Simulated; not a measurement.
A series of calculations on CoSi₂

Part 1: Relaxation

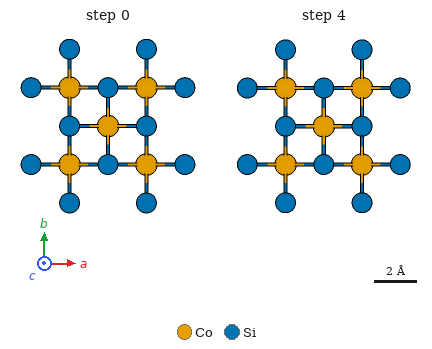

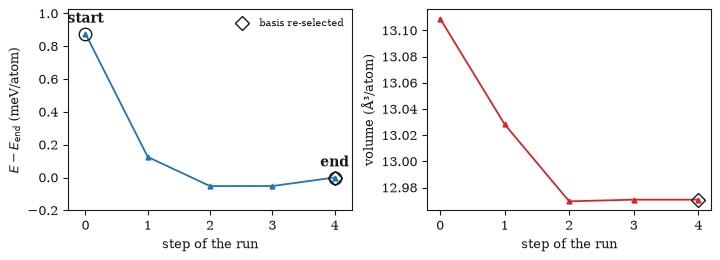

First and last geometry of a relaxation of a crystal of CoSi₂ (set up in I4/mmm), with the history of the run. The picture is a ball-and-stick view of the cell of the calculation, seen along the c axis.

Case: uniaxial strain along c of +4.5 %; a, b and atoms relaxed.

All numbers below come from an electronic-structure code, DFT PBE, scalar-relativistic, plane waves, PAW. Settings: plane-wave cutoff 420 eV; k-point mesh 10 × 10 × 8; occupations gaussian; smearing width 0.1 eV; no spin polarisation; cell relaxed at fixed c, angles; force threshold 0.008 eV/Å; at most 40 steps.

**Did the run converge, and what did it change?**

It converged. After 3 accepted moves (4 points after the start) the energy has fallen by 0.9 meV per atom. All forces vanish by symmetry, so only the cell relaxes. Pressure: −3.49 GPa at the start and −1.69 GPa at the end. At 1 point the geometry stayed and the basis and grid were re-selected for the new cell (energy shift of 0.1 meV per atom at most each time). No atom moves by more than 0.005 Å relative to the cell. Cell: a = b 3.747 → 3.728 Å (−0.5 %), c unchanged at 5.601 Å. Volume −1.1 %. Near-neighbour distances that change, for instance: Co–Si 2.339 → 2.331 Å. The space group stays I4/mmm (No. 139).

```tsv
step	E − E(0), meV/atom	pressure, GPa	volume, Å³/atom	note
0	0.00	-3.49	13.109	
1	-0.75	-2.45	13.028	
2	-0.93	-1.67	12.969	
3	-0.93	-1.68	12.971	
4	-0.88	-1.69	12.971	same geometry, new basis
```

Part 2: Relaxation

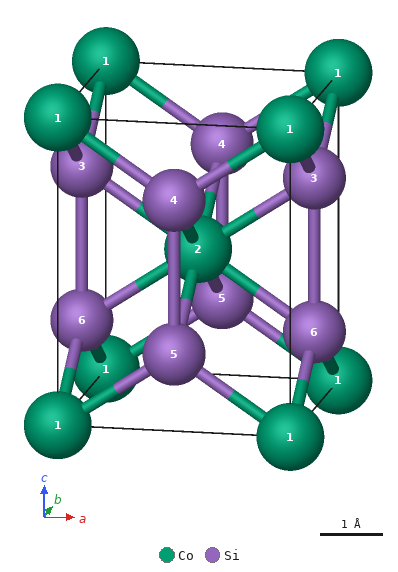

This is the input geometry for a relaxation of crystalline CoSi2 (set up in I4/mmm). The picture is a ball-and-stick view of the cell of the calculation, seen slightly off an axis.

Case: uniaxial strain along c of -4.5 %; a, b and atoms relaxed.

Computed with DFT PBE, scalar-relativistic, plane waves, PAW.

Input file:
```yaml
crystal:
  lattice:
    - [2.7100883748, 2.7100883748, 0.0]
    - [-2.7100883748, 2.7100883748, 0.0]
    - [0.0, 0.0, 5.1186836054]
  atoms:
    - { symbol: Co, position: [0.0, 0.0, 0.0] }
    - { symbol: Co, position: [0.5, 0.5, 0.5] }
    - { symbol: Si, position: [0.0, 0.5, 0.75] }
    - { symbol: Si, position: [0.5, 0.0, 0.75] }
    - { symbol: Si, position: [0.5, 0.0, 0.25] }
    - { symbol: Si, position: [0.0, 0.5, 0.25] }
basis:
  ecutwfc: 420
kpoints:
  mp_grid: { grid: [10, 10, 8] }
hamiltonian:
  xc: pbe
scf:
  occupations: { method: gaussian, width: 0.1 }
output:
  forces: true
  stress: true
  eigenvalues: true
relax:
  adjacent_minimum: "off"
  f_tol: 0.008
  max_steps: 40
  cell: { stress_tol: 0.015, fix: [c, angles] }
```

Launched with:
```bash
dft run input.yaml --threads 1 --pin off --max-ram 2560MiB --backend cpu --events-out ev --progress --plain --runs-dir out
```

> Where does the relaxation end?

The atoms keep their places relative to the cell (all moves are under 0.005 Å). The volume changes by +1.2 %, with a = b 3.833 → 3.856 Å (+0.6 %), c unchanged at 5.119 Å. Near-neighbour distances that change, for instance: Co1–Si3 2.304 → 2.314 Å. The space group stays I4/mmm (No. 139). After 3 accepted moves (4 points after the start) the energy has fallen by 1.2 meV per atom. All forces vanish by symmetry, so only the cell relaxes. Pressure: 4.72 GPa at the start and 2.40 GPa at the end. At 1 point the geometry stayed and the basis and grid were re-selected for the new cell (energy shift of 0.1 meV per atom at most each time). Cost: 2.9 min on 1 thread of Intel(R) Xeon(R) Processor @ 2.50GHz (Skylake/Cascade Lake), with other jobs on the host, peak memory 0.5 GiB.

History of the run:

```json
{"step": "0", "E − E(0), meV/atom": "0.00", "pressure, GPa": "4.72", "volume, Å³/atom": "12.532", "note": ""}
{"step": "1", "E − E(0), meV/atom": "-0.90", "pressure, GPa": "3.45", "volume, Å³/atom": "12.614", "note": ""}
{"step": "2", "E − E(0), meV/atom": "-1.12", "pressure, GPa": "2.42", "volume, Å³/atom": "12.684", "note": ""}
{"step": "3", "E − E(0), meV/atom": "-1.12", "pressure, GPa": "2.39", "volume, Å³/atom": "12.685", "note": ""}
{"step": "4", "E − E(0), meV/atom": "-1.19", "pressure, GPa": "2.40", "volume, Å³/atom": "12.685", "note": "same geometry, new basis"}
```

Part 3: Series

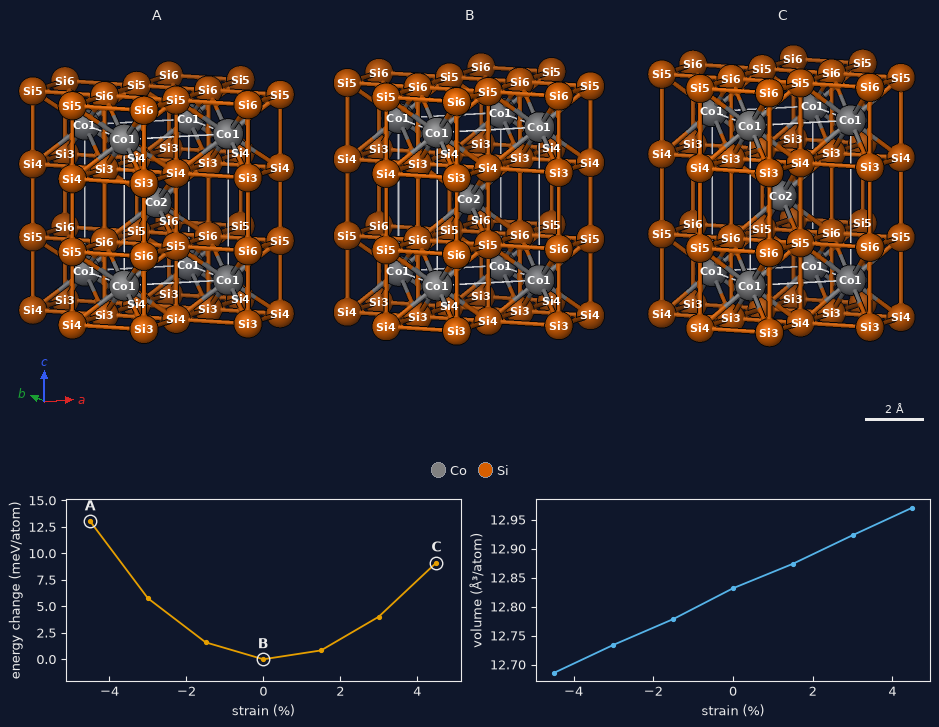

Members of a series of calculations on crystalline CoSi$_{2}$ (set up in Fm-3m), marked on the first curve. The picture is a ball-and-stick view of the cell of the calculation, seen slightly off an axis.

The calculation used DFT PBE, scalar-relativistic, plane waves, PAW. (plane-wave cutoff 420 eV; k-point mesh 10 × 10 × 8; occupations gaussian; smearing width 0.1 eV; no spin polarisation)

Question: Describe the series.

Answer: Uniaxial strain along c; a, b and atoms relaxed. A (strain −4.5 %): energy change 13.0 meV/atom, volume 12.69 Å³ per atom. B (strain 0.0 %): energy change 0.0 meV/atom, volume 12.83 Å³ per atom. C (strain 4.5 %): energy change 9.1 meV/atom, volume 12.97 Å³ per atom. The rest compares A with C. The volume changes by +2.2 %, with a = b 3.856 → 3.728 Å (−3.3 %), c 5.119 → 5.601 Å (+9.4 %). Some distances before and after: Si–Si 2.559 → 2.801 Å, Si–Si 2.727 → 2.636 Å, Co–Si 2.314 → 2.331 Å.
